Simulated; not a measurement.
A series of calculations on Al3Ru2

### Relaxation

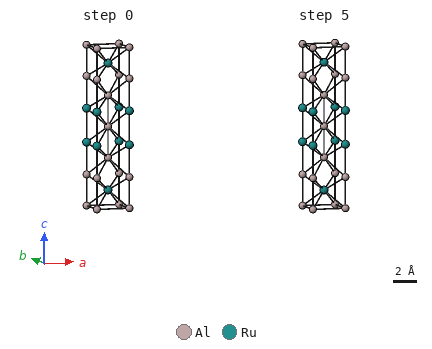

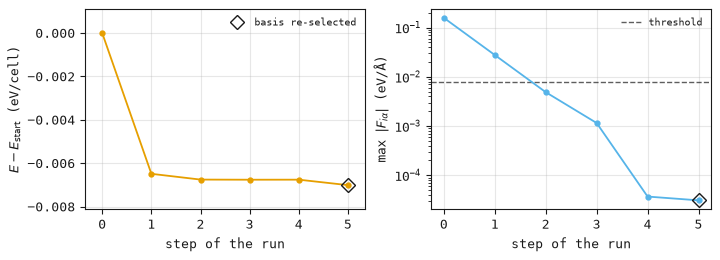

First and last geometry of a relaxation of solid Al₃Ru₂ (set up in I4/mmm), with the history of the run. Style: ball-and-stick. Shown: the cell of the calculation, slightly off an axis.

Case: biaxial strain in the a-b plane of -1.5 %; c and atoms relaxed.

Computed with DFT PBEsol, scalar-relativistic, plane waves, PAW. Set-up: plane-wave cutoff 420 eV; k-point mesh 12 × 12 × 4; occupations gaussian; smearing width 0.1 eV; no spin polarisation; cell relaxed at fixed a, b, gamma; force threshold 0.008 eV/Å; at most 40 steps.

> Read the history and describe the run.

It converged. The energy falls by 7.0 meV per cell of the calculation in 4 accepted moves (5 points after the start). The largest force component goes from 0.16 to under 0.0001 eV/Å. The pressure goes from 4.57 to 3.63 GPa. At 1 point the geometry stayed and the basis and grid were re-selected for the new cell (energy shift of 0.3 meV per cell of the calculation at most each time). The largest moves relative to the cell, 0.015 Å, are those of Ru atoms. Largest moves by element: Ru 0.015 Å, Al 0.010 Å. Cell: a = b unchanged at 3.027 Å, c 14.380 → 14.453 Å (+0.5 %). Volume +0.5 %. Among the contacts that change: Al–Al 2.683 → 2.701 Å, Al–Ru 2.487 → 2.493 Å, Al–Ru 2.625 → 2.621 Å. The space group stays I4/mmm (No. 139).

```
step  E − E(0), meV/atom  largest force component, eV/Å  pressure, GPa  volume, Å³/atom                      note
   0                0.00                         0.1578           4.57           13.178                          
   1               -0.65                         0.0278           3.82           13.229                          
   2               -0.68                         0.0049           3.62           13.245                          
   3               -0.68                         0.0012           3.64           13.245                          
   4               -0.68                         0.0000           3.63           13.245                          
   5               -0.70                         0.0000           3.63           13.245  same geometry, new basis
```

### Relaxation

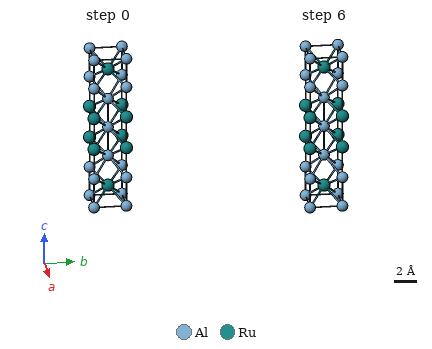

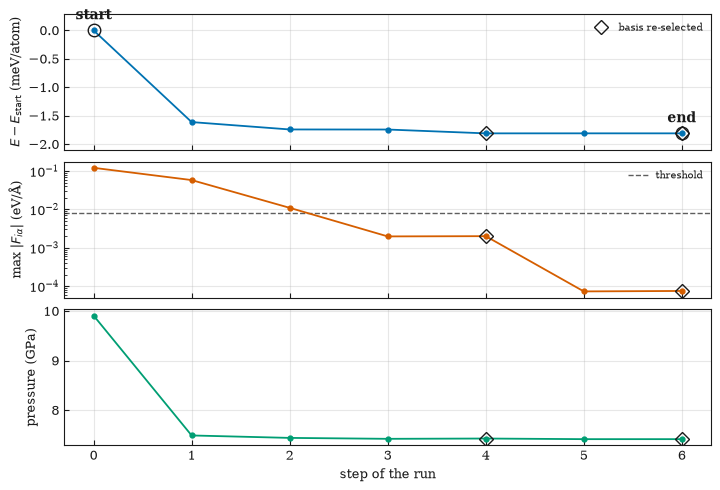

First and last geometry of a relaxation of crystalline Al₃Ru₂ (set up in I4/mmm), with the history of the run. Style: ball-and-stick. Shown: the cell of the calculation, from a free direction.

Case: biaxial strain in the a-b plane of -3.0 %; c and atoms relaxed.

These are results of DFT PBEsol, scalar-relativistic, plane waves, PAW, not measurements. (plane-wave cutoff 420 eV; k-point mesh 12 × 12 × 4; occupations gaussian; smearing width 0.1 eV; no spin polarisation; cell relaxed at fixed a, b, gamma; force threshold 0.008 eV/Å; at most 40 steps)

### Did the run converge, and what did it change?

It converged. The largest moves relative to the cell, 0.014 Å, are those of Ru atoms. By element the largest moves are Ru 0.014 Å, Al 0.011 Å. The volume changes by +1.2 %, with a = b unchanged at 2.981 Å, c 14.508 → 14.688 Å (+1.2 %). Some distances before and after: Al–Al 2.679 → 2.706 Å, Al–Al 2.801 → 2.824 Å, Al–Ru 2.468 → 2.477 Å. The space group stays I4/mmm (No. 139). The energy falls by 1.8 meV per atom in 4 accepted moves (6 points after the start). Largest force component: 0.12 eV/Å at the start, under 0.0001 eV/Å at the end. Pressure: 9.91 GPa at the start and 7.41 GPa at the end. At 2 points the geometry stayed and the basis and grid were re-selected for the new cell (energy shift of 0.1 meV per atom at most each time).

### A change

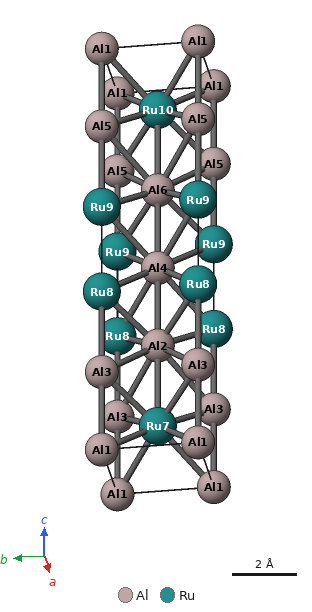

This is a crystal of Al₃Ru₂ (set up in I4/mmm). The picture is a ball-and-stick view of the cell of the calculation, seen from a free direction.

Level of theory: DFT PBEsol, scalar-relativistic, plane waves, PAW. (plane-wave cutoff 420 eV; k-point mesh 12 × 12 × 4; occupations gaussian; smearing width 0.1 eV; no spin polarisation)

The variant: Biaxial strain in the a–b plane, +4.5 %, is applied. The c axis and the atoms are relaxed.

### What is the effect?

The volume changes by +6.0 %, with a = b 3.073 → 3.212 Å (+4.5 %), c 14.252 → 13.833 Å (−2.9 %). The largest moves relative to the cell, 0.030 Å, are those of Al2, Al3, Al5 and Al6. Al6 goes along +c. Largest moves by element: Al 0.030 Å, Ru 0.022 Å. Some distances before and after: Al–Ru 2.859 → 2.723 Å, Al–Ru 2.510 → 2.581 Å, Al–Ru 2.644 → 2.713 Å, Al–Al 2.761 → 2.710 Å. The space group stays I4/mmm (No. 139). The energy rises by 59.4 meV per atom. The pressure goes from 0.0 to −9.7 GPa. The principal stresses (compression positive) are 0.0 GPa along c and −14.6 GPa across it.

Drawn alike, the variant:

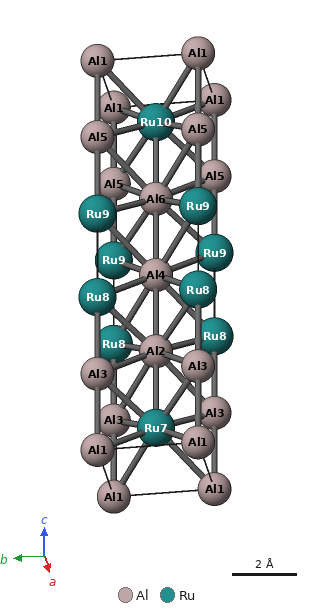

### Series

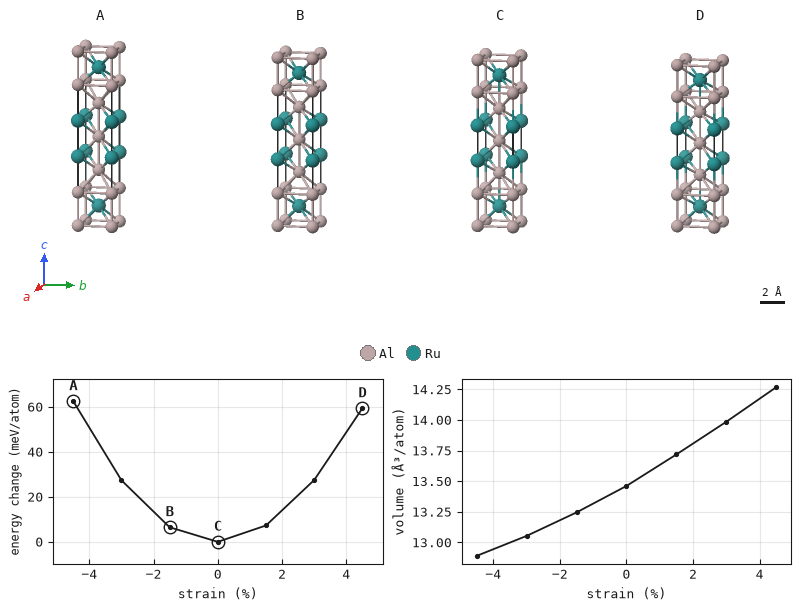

Members of a series of calculations on solid Al3Ru2 (set up in I4/mmm), marked on the first curve. Style: ball-and-stick. Shown: the cell of the calculation, slightly off an axis.

Method: DFT PBEsol, scalar-relativistic, plane waves, PAW. Settings: plane-wave cutoff 420 eV; k-point mesh 12 × 12 × 4; occupations gaussian; smearing width 0.1 eV; no spin polarisation.

Question: Which kind of strain is it, and how does the structure respond?

Answer: Biaxial strain in the a–b plane, c and atoms relaxed. A (strain −4.5 %): energy change 62.5 meV/atom, volume 12.89 Å³ per atom. B (strain −1.5 %): energy change 6.5 meV/atom, volume 13.25 Å³ per atom. C (strain 0.0 %): energy change 0.0 meV/atom, volume 13.46 Å³ per atom. D (strain 4.5 %): energy change 59.4 meV/atom, volume 14.27 Å³ per atom. The rest compares A with D. The drawn cell changes as follows: a = b 2.935 → 3.212 Å (+9.4 %), c 14.964 → 13.833 Å (−7.6 %); the volume changes by +10.7 %. Among the bonded contacts that change: Al–Ru 3.081 → 2.723 Å, Al–Al 2.935 → 3.212 Å, Al–Al 2.865 → 2.710 Å.

Wall times with 10 atoms in the input, where recorded: PBEsol single point, 13 s on one thread of Intel Xeon 6975P-C (Granite Rapids); PBEsol cell relaxation (6 runs), 2.9 to 3.4 min each on one thread of Intel Xeon Platinum 8488C (Sapphire Rapids). Launch command: `dft run input.yaml --threads 1 --pin off --max-ram 2560MiB --backend cpu --events-out ev --progress --plain --runs-dir out`. Each time covers all that its run computed. The hosts were shared, and the program was a development build.
